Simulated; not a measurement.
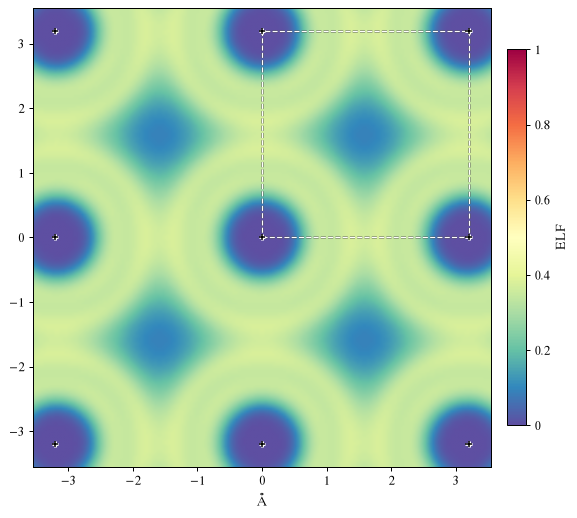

The electron localisation function on a plane through atoms (crosses mark nuclei in the plane).

All numbers below come from DFT LDA, scalar-relativistic, plane waves, PAW.

Candidates:
A. Sn, a = 3.20 Å, b = 3.20 Å, c = 5.05 Å, α = 90.00°, β = 90.00°, γ = 90.00°. Space group I4/mmm.
B. SiO2, a = 5.02 Å, b = 5.02 Å, c = 8.54 Å, α = 90.00°, β = 90.00°, γ = 120.00°. Space group P6₃22; a cell that goes back to a database of computed crystals (as listed there, or changed since), not necessarily the ambient phase.

Q: Which system is this?

A: Candidate A: Sn on the (001) plane of the conventional cell, which holds Sn. Sn–Sn (3.20 Å): the ELF is about 0.35 at the midpoint.

Run times: of two timed runs behind this (LDA cell relaxation), the shorter took 63 s of wall time and the longer 81 s, on 1 to 2 threads of Arm Neoverse V1 or Arm Neoverse V2. The hosts were shared with other jobs. The program was a development build.
